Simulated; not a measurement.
**Nudged elastic band, with input and output: Al₆As₆H (part 1 of 3)**

The run: nudged elastic band of Al₆As₆H (defect cell, 13 atoms in the cell). Method and program: DFT PBE, scalar-relativistic, plane waves, PAW, spin-polarised.

The structure derives from a Materials Project entry. It belongs to a series of runs on one base structure; here: climbing-image band for the jump of H by 3.32 A. Figures and captions count atoms from 1; the log counts them from 0 in places.

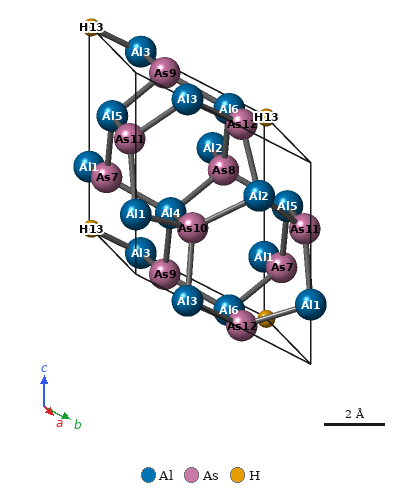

The starting structure (ball-and-stick view of the cell of the calculation, seen slightly off an axis; atoms are numbered from 1 in the order of the input). An atom can appear more than once, as a periodic image.

### Input file
```yaml
crystal:
  lattice:
    - [0.0, 0.0, 6.6411715153]
    - [6.0624807897, -3.5001749159, 0.0]
    - [0.0, 7.0003498318, 0.0]
  atoms:
    - { symbol: Al, position: [0.003691761, -0.0003613872, 0.2965361675] }
    - { symbol: Al, position: [0.0046000353, 0.7043257332, 0.7047313999] }
    - { symbol: Al, position: [0.0053725053, 0.2943398717, 1.0000472995] }
    - { symbol: Al, position: [0.5007079692, 0.3335319501, 0.3336030532] }
    - { symbol: Al, position: [0.5001021525, -9.15494e-05, 0.6659968934] }
    - { symbol: Al, position: [0.5007741733, 0.6667982459, 0.9999527005] }
    - { symbol: As, position: [0.3747048434, 9.15494e-05, 0.3317301868] }
    - { symbol: As, position: [0.3752920308, 0.6680070034, 0.6677968087] }
    - { symbol: As, position: [0.3759822087, 0.3320849043, 0.9999037294] }
    - { symbol: As, position: [0.8725037681, 0.3588397488, 0.3593702201] }
    - { symbol: As, position: [0.871861481, -0.0003676811, 0.6410906791] }
    - { symbol: As, position: [0.8727859913, 0.6401993337, 1.0001619863] }
    - { symbol: H, position: [0.0487001048, 0.0001786656, -0.0010048108], spin: 0.2 }
basis:
  ecutwfc: 420
  xc_grid: 2
kpoints:
  mp_grid: { grid: [2, 3, 3], shift: [0.5, 0.0, 0.0] }
hamiltonian:
  xc: pbe
scf:
  occupations: { method: gaussian, width: 0.02 }
output:
  forces: true
magnetization:
  spin_polarized: true
neb:
  images: 5
  f_tol: 0.05
  max_iterations: 70
  order_check: false
  final_atoms:
    - { symbol: Al, position: [0.0007079692, -7.11031e-05, 0.3335319501] }
    - { symbol: Al, position: [0.0007741733, 0.6668455454, 0.6667982459] }
    - { symbol: Al, position: [0.0001021525, 0.3339115572, 0.9999084506] }
    - { symbol: Al, position: [0.5053725053, 0.2942925723, 0.2943398717] }
    - { symbol: Al, position: [0.5046000353, -0.0004056666, 0.7043257332] }
    - { symbol: Al, position: [0.503691761, 0.7031024453, 0.9996386128] }
    - { symbol: As, position: [0.3725037681, -0.0005304713, 0.3588397488] }
    - { symbol: As, position: [0.3727859913, 0.6400373474, 0.6401993337] }
    - { symbol: As, position: [0.371861481, 0.3585416398, 0.9996323189] }
    - { symbol: As, position: [0.8759822087, 0.3321811749, 0.3320849043] }
    - { symbol: As, position: [0.8752920308, 0.0002101947, 0.6680070034] }
    - { symbol: As, position: [0.8747048434, 0.6683613626, 1.0000915494] }
    - { symbol: H, position: [-0.4512998952, 0.0011834764, 0.0001786656] }
```

Launch command:
```bash
dft run input.yaml --threads 4 --pin off --max-ram 10240MiB --backend cpu --events-out ev --progress --plain --runs-dir out
```

### Output
```
Warning: neb: disabling space-group detection — the band's intermediate images generally break the endpoint symmetry, so no spatial operation reduces the k-mesh or symmetrises the density, except that a semilocal band can use its path's symmetry ahead of convergence; time reversal is kept, so that k and −k are solved as one point where they differ and the mesh holds both, and exact exchange and, on two spinor components, a DFT+U term hold to it where the run has them: on two components no moment then forms, and a state that bears one, which a typed moment (crystal.atoms[].spin; refused beside efield: under a hybrid functional) reaches, can lie lower, under hf by electronvolts; crystal.symmetry.detect: false (a key that needs symmetry detection or time reversal refuses this as the deck is read) with time_reversal: false beside it drops time reversal too
Engine: dft, x86_64-unknown-linux-gnu
Pseudopotentials: kind: paw
Pseudopotential: Al, paw, valence charge 3, recommended cutoff 420 eV (normal), Al.paw
Pseudopotential: As, paw, valence charge 15, recommended cutoff 420 eV (normal), As.paw
Pseudopotential: H, paw, valence charge 1, recommended cutoff 420 eV (normal), H.paw
Functional definition: PBE
  parameter kappa = 0.804
  parameter beta = 0.06672455060314922
  exchange = pbe_x(kappa = kappa, mu = beta*pi^2/3)
  correlation = pbe_c(beta = beta)
parallel-image band execution: 4 concurrent image workers
NEB image 0
Crystal: 13 atoms, lattice volume = 281.848 Å³
Basis set: ecut = 420 eV, 5477 PW (Γ), exchange–correlation on 90×96×96 points (8 copies of the dense FFT grid, shifted against one another)
Bands: 68, of which v1, the nominal top of the filled ones, is band 55 counted from 1 (54 counted from 0)
Symmetry: 1 space group operations
k-points: 9 of 18 (time reversal used)
Non-local potential: Al, projectors of the file, l = 0: 2, l = 1: 2, l = 2: 1
Non-local potential: As, projectors of the file, l = 0: 2, l = 1: 2, l = 2: 3, l = 3: 1
Non-local potential: H, projectors of the file, l = 0: 2, l = 1: 1
PAW form: soft (Blöchl's): semilocal exchange-correlation on the pseudo side does not see the compensation charge
PAW one-centre angular grid: Al, 110 points (default); XC on 64 Gauss nodes
PAW one-centre angular grid: As, 590 points (default); XC on 64 Gauss nodes
PAW one-centre angular grid: H, 110 points (default); XC on 64 Gauss nodes
Initial density: superposition of atomic densities (chi_scale 0.1, normalization cell)
Starting moments: Σ|m| = 0.2 μB on 1 of 13 sites
Initial wavefunctions: pseudopotential atomic-orbital guess
Functional: x = pbe(κ = 0.804, μ = 0.2195149727645171), c = pbe(β = 0.06672455060314922)
SCF iter   1: F=—  HF=-32382.816091 eV  |F-HF|=—  |Δ(HF+E_count)|=         —  Δρ=1.92e-2 (↑1.92e-2 ↓1.80e-2)  dr2=4.98e0  dr2_m=6.13e-3  M=0.570 μB ∫|m|=0.572 μB  β_m=0.30  ethr=3.10e-3  ⟨swp⟩=6.8  Hψ=4986  notcnv=0
preconditioner: auto → Resta (q_TF=auto, 2.329 Å⁻¹)  ε∞=4.3  [insulator: Δε(μ)=0.097 eV  Ē_g=8.527 eV  σ=0.020 eV  W_gap=0.58  n_scr=70 (ndim 8)  ℏωp=15.5 eV  f_vac=0.000  D(μ)=18.29/eV (n_scr^D=198)  ε∞_Penn≈4.3]
spin=Collinear: Resta preconditioning applied to the charge; magnetization (m = ρ↑ − ρ↓) channel mixes plain (no charge-response kernel on spin).
SCF iter   2: F=—  HF=-32382.250381 eV  |F-HF|=—  |Δ(HF+E_count)|=   5.66e-1  Δρ=1.47e-2 (↑1.47e-2 ↓1.27e-2)  dr2=2.58e0  dr2_m=1.22e-2  M=0.884 μB ∫|m|=0.889 μB  β_m=1.00  ethr=3.10e-3  ⟨swp⟩=1.1  Hψ=1423  notcnv=0  defer=49
preconditioner: auto → Kerker (q_TF=auto, 2.329 Å⁻¹)  [metal: Δε(μ)=0.014 eV  Ē_g=8.463 eV  σ=0.020 eV  W_gap=0.37  n_scr=70 (ndim 8)  ℏωp=15.5 eV  f_vac=0.000  D(μ)=10.85/eV (n_scr^D=82)]
spin=Collinear: Kerker preconditioning applied to the charge; magnetization (m = ρ↑ − ρ↓) channel mixes plain (no charge-response kernel on spin).
SCF iter   3: F=—  HF=-32381.703024 eV  |F-HF|=—  |Δ(HF+E_count)|=   5.47e-1  Δρ=3.69e-3 (↑3.63e-3 ↓3.69e-3)  dr2=1.50e-1  dr2_m=5.99e-4  M=0.933 μB ∫|m|=0.942 μB  β_m=1.00  ethr=2.37e-3  ⟨swp⟩=2.0  Hψ=1628  notcnv=0  defer=98
SCF iter   4: F=—  HF=-32381.700772 eV  |F-HF|=—  |Δ(HF+E_count)|=   2.25e-3  Δρ=2.03e-3 (↑1.89e-3 ↓2.03e-3)  dr2=5.25e-2  dr2_m=2.60e-4  M=0.995 μB ∫|m|=1.007 μB  β_m=1.00  ethr=1.38e-4  ⟨swp⟩=3.1  Hψ=2002  notcnv=0  defer=134
SCF iter   5: F=—  HF=-32381.714161 eV  |F-HF|=—  |Δ(HF+E_count)|=   1.34e-2  Δρ=7.16e-4 (↑7.03e-4 ↓7.16e-4)  dr2=7.45e-3  dr2_m=2.05e-5  M=1.000 μB ∫|m|=1.016 μB  β_m=0.30  ethr=4.82e-5  ⟨swp⟩=2.4  Hψ=1819  notcnv=0  defer=134
Mixer restart at iter 5: flushing history
spin-set hold released at iteration 5 (site moments contracting): the magnetisation degrees of freedom join the quasi-Newton model from the next iteration; the mixer history was flushed
SCF iter   6: F=—  HF=-32381.713241 eV  |F-HF|=—  |Δ(HF+E_count)|=   9.20e-4  Δρ=5.81e-4 (↑5.73e-4 ↓5.81e-4)  dr2=5.45e-3  dr2_m=1.14e-5  M=1.000 μB ∫|m|=1.016 μB  β_m=0.49  ethr=6.83e-6  ⟨swp⟩=2.0  Hψ=1468  notcnv=0  defer=134
SCF iter   7: F=—  HF=-32381.715465 eV  |F-HF|=—  |Δ(HF+E_count)|=   2.22e-3  Δρ=3.24e-4 (↑3.20e-4 ↓3.24e-4)  dr2=2.18e-3  dr2_m=2.03e-6  M=1.000 μB ∫|m|=1.017 μB  β_m=0.75  ethr=5.00e-6  ⟨swp⟩=3.0  Hψ=2166  notcnv=0  defer=134
SCF iter   8: F=—  HF=-32381.717683 eV  |F-HF|=—  |Δ(HF+E_count)|=   2.22e-3  Δρ=8.71e-5 (↑8.30e-5 ↓8.71e-5)  dr2=1.91e-4  dr2_m=1.27e-7  M=1.000 μB ∫|m|=1.017 μB  β_m=0.87  ethr=2.00e-6  ⟨swp⟩=2.0  Hψ=1636  notcnv=0  defer=134
SCF iter   9: F=—  HF=-32381.717837 eV  |F-HF|=—  |Δ(HF+E_count)|=   1.53e-4  Δρ=2.57e-5 (↑2.56e-5 ↓2.57e-5)  dr2=1.65e-5  dr2_m=3.80e-8  M=1.000 μB ∫|m|=1.017 μB  β_m=0.94  ethr=1.75e-7  ⟨swp⟩=2.0  Hψ=1531  notcnv=0  defer=134
SCF iter  10: F=—  HF=-32381.717924 eV  |F-HF|=—  |Δ(HF+E_count)|=   8.75e-5  Δρ=8.75e-6 (↑8.75e-6 ↓8.41e-6)  dr2=2.38e-6  dr2_m=1.37e-9  M=1.000 μB ∫|m|=1.017 μB  β_m=0.97  ethr=1.52e-8  ⟨swp⟩=2.0  Hψ=1636  notcnv=0  defer=134
SCF iter  11: F=—  HF=-32381.717925 eV  |F-HF|=—  |Δ(HF+E_count)|=   8.72e-7  Δρ=3.20e-6 (↑3.03e-6 ↓3.20e-6)  dr2=3.00e-7  dr2_m=8.17e-10  M=1.000 μB ∫|m|=1.017 μB  β_m=0.98  ethr=2.18e-9  ⟨swp⟩=2.0  Hψ=1528  notcnv=0  defer=134
SCF iter  12: F=-32381.717925 eV  HF=-32381.717925 eV  |F-HF|=4.66e-8  |Δ(HF+E_count)|=   1.19e-7  Δρ=1.24e-6 (↑1.22e-6 ↓1.24e-6)  dr2=3.75e-8  dr2_m=1.03e-10  M=1.000 μB ∫|m|=1.017 μB  ethr=9.17e-11  ⟨swp⟩=4.0  Hψ=3577  notcnv=0
SCF 1 converged in 12 iterations: F = -32381.717925 eV  dr2 = 3.75e-8
  greatest PAW one-centre occupation: 0.999 electrons in one spin orbital (limit 2), on the As atom at site 10 (counted from 0), in its partial waves of l = 2
NSCF: frozen V_eff on 9 k-points
NEB image 6
SCF iter   1: F=—  HF=-32382.816106 eV  |F-HF|=—  |Δ(HF+E_count)|=         —  Δρ=1.92e-2 (↑1.92e-2 ↓1.80e-2)  dr2=4.98e0  dr2_m=6.13e-3  M=0.570 μB ∫|m|=0.572 μB  β_m=0.30  ethr=3.10e-3  ⟨swp⟩=6.9  Hψ=5003  notcnv=0
preconditioner: auto → Resta (q_TF=auto, 2.329 Å⁻¹)  ε∞=4.3  [insulator: Δε(μ)=0.097 eV  Ē_g=8.527 eV  σ=0.020 eV  W_gap=0.58  n_scr=70 (ndim 8)  ℏωp=15.5 eV  f_vac=0.000  D(μ)=18.28/eV (n_scr^D=198)  ε∞_Penn≈4.3]
spin=Collinear: Resta preconditioning applied to the charge; magnetization (m = ρ↑ − ρ↓) channel mixes plain (no charge-response kernel on spin).
SCF iter   2: F=—  HF=-32382.250450 eV  |F-HF|=—  |Δ(HF+E_count)|=   5.66e-1  Δρ=1.47e-2 (↑1.47e-2 ↓1.27e-2)  dr2=2.58e0  dr2_m=1.22e-2  M=0.884 μB ∫|m|=0.889 μB  β_m=1.00  ethr=3.10e-3  ⟨swp⟩=1.1  Hψ=1423  notcnv=0  defer=46
spin=Collinear: Kerker preconditioning applied to the charge; magnetization (m = ρ↑ − ρ↓) channel mixes plain (no charge-response kernel on spin).
SCF iter   3: F=—  HF=-32381.703076 eV  |F-HF|=—  |Δ(HF+E_count)|=   5.47e-1  Δρ=3.69e-3 (↑3.63e-3 ↓3.69e-3)  dr2=1.50e-1  dr2_m=6.01e-4  M=0.933 μB ∫|m|=0.942 μB  β_m=1.00  ethr=2.37e-3  ⟨swp⟩=2.0  Hψ=1628  notcnv=0  defer=98
SCF iter   4: F=—  HF=-32381.700874 eV  |F-HF|=—  |Δ(HF+E_count)|=   2.20e-3  Δρ=2.03e-3 (↑1.89e-3 ↓2.03e-3)  dr2=5.25e-2  dr2_m=2.59e-4  M=0.995 μB ∫|m|=1.007 μB  β_m=1.00  ethr=1.38e-4  ⟨swp⟩=3.1  Hψ=2002  notcnv=0  defer=134
SCF iter   5: F=—  HF=-32381.714239 eV  |F-HF|=—  |Δ(HF+E_count)|=   1.34e-2  Δρ=7.16e-4 (↑7.03e-4 ↓7.16e-4)  dr2=7.44e-3  dr2_m=2.06e-5  M=1.000 μB ∫|m|=1.016 μB  β_m=0.30  ethr=4.82e-5  ⟨swp⟩=2.4  Hψ=1819  notcnv=0  defer=134
Mixer restart at iter 5: flushing history
spin-set hold released at iteration 5 (site moments contracting): the magnetisation degrees of freedom join the quasi-Newton model from the next iteration; the mixer history was flushed
SCF iter   6: F=—  HF=-32381.713323 eV  |F-HF|=—  |Δ(HF+E_count)|=   9.16e-4  Δρ=5.81e-4 (↑5.73e-4 ↓5.81e-4)  dr2=5.44e-3  dr2_m=1.14e-5  M=1.000 μB ∫|m|=1.016 μB  β_m=0.49  ethr=6.82e-6  ⟨swp⟩=2.0  Hψ=1468  notcnv=0  defer=134
SCF iter   7: F=—  HF=-32381.715549 eV  |F-HF|=—  |Δ(HF+E_count)|=   2.23e-3  Δρ=3.24e-4 (↑3.20e-4 ↓3.24e-4)  dr2=2.18e-3  dr2_m=2.03e-6  M=1.000 μB ∫|m|=1.016 μB  β_m=0.75  ethr=4.99e-6  ⟨swp⟩=3.0  Hψ=2166  notcnv=0  defer=134
SCF iter   8: F=—  HF=-32381.717767 eV  |F-HF|=—  |Δ(HF+E_count)|=   2.22e-3  Δρ=8.70e-5 (↑8.29e-5 ↓8.70e-5)  dr2=1.91e-4  dr2_m=1.27e-7  M=1.000 μB ∫|m|=1.017 μB  β_m=0.87  ethr=2.00e-6  ⟨swp⟩=2.0  Hψ=1636  notcnv=0  defer=134
SCF iter   9: F=—  HF=-32381.717919 eV  |F-HF|=—  |Δ(HF+E_count)|=   1.52e-4  Δρ=2.57e-5 (↑2.55e-5 ↓2.57e-5)  dr2=1.65e-5  dr2_m=3.79e-8  M=1.000 μB ∫|m|=1.017 μB  β_m=0.94  ethr=1.75e-7  ⟨swp⟩=2.0  Hψ=1531  notcnv=0  defer=134
SCF iter  10: F=—  HF=-32381.717924 eV  |F-HF|=—  |Δ(HF+E_count)|=   5.54e-6  Δρ=8.77e-6 (↑8.77e-6 ↓8.38e-6)  dr2=2.51e-6  dr2_m=1.39e-9  M=1.000 μB ∫|m|=1.017 μB  β_m=0.97  ethr=1.51e-8  ⟨swp⟩=2.0  Hψ=1636  notcnv=0  defer=134
SCF iter  11: F=—  HF=-32381.717925 eV  |F-HF|=—  |Δ(HF+E_count)|=   8.36e-7  Δρ=3.21e-6 (↑3.04e-6 ↓3.21e-6)  dr2=2.87e-7  dr2_m=9.38e-10  M=1.000 μB ∫|m|=1.017 μB  β_m=0.98  ethr=2.30e-9  ⟨swp⟩=2.0  Hψ=1528  notcnv=0  defer=134
SCF iter  12: F=-32381.717925 eV  HF=-32381.717925 eV  |F-HF|=5.43e-8  |Δ(HF+E_count)|=   1.11e-7  Δρ=1.33e-6 (↑1.30e-6 ↓1.33e-6)  dr2=4.51e-8  dr2_m=1.25e-10  M=1.000 μB ∫|m|=1.017 μB  ethr=9.17e-11  ⟨swp⟩=4.0  Hψ=3609  notcnv=0
SCF 2 converged in 12 iterations: F = -32381.717925 eV  dr2 = 4.51e-8
[... from here on the iterations of each SCF are left out, up to the last one ...]
NSCF: frozen V_eff on 9 k-points
NEB end point (image 0): max|allowed force component| = 1.389e-2 eV/Å (the criterion of neb.relax_end_points is 1.000e-2)
NEB end point (image 6): max|allowed force component| = 1.388e-2 eV/Å (the criterion of neb.relax_end_points is 1.000e-2)
NEB image 1
preconditioner: auto → Resta (q_TF=auto, 2.329 Å⁻¹)  ε∞=4.3  [insulator: Δε(μ)=0.162 eV  Ē_g=8.550 eV  σ=0.020 eV  W_gap=0.79  n_scr=70 (ndim 8)  ℏωp=15.5 eV  f_vac=0.000  D(μ)=11.60/eV (n_scr^D=82)  ε∞_Penn≈4.3]
spin=Collinear: Resta preconditioning applied to the charge; magnetization (m = ρ↑ − ρ↓) channel mixes plain (no charge-response kernel on spin).
spin-set hold released at iteration 5 (site moments contracting): the magnetisation degrees of freedom join the quasi-Newton model from the next iteration; the mixer history was flushed
SCF 3 converged in 11 iterations: F = -32381.641832 eV  dr2 = 1.33e-8
NEB image 2
preconditioner: auto → Resta (q_TF=auto, 2.329 Å⁻¹)  ε∞=4.3  [insulator: Δε(μ)=0.145 eV  Ē_g=8.531 eV  σ=0.020 eV  W_gap=0.81  n_scr=70 (ndim 8)  ℏωp=15.5 eV  f_vac=0.000  D(μ)=11.73/eV (n_scr^D=94)  ε∞_Penn≈4.3]
spin=Collinear: Resta preconditioning applied to the charge; magnetization (m = ρ↑ − ρ↓) channel mixes plain (no charge-response kernel on spin).
spin-set hold released at iteration 5 (site moments contracting): the magnetisation degrees of freedom join the quasi-Newton model from the next iteration; the mixer history was flushed
SCF 4 converged in 11 iterations: F = -32381.363997 eV  dr2 = 1.67e-8
```

Timing: the PBE path search behind this (13 atoms in its input) took 2.5 min of wall time on 4 threads of virtual AMD Turin (Zen 5), with a peak memory of 2.4 GiB. The host was shared, and the program was a development build.
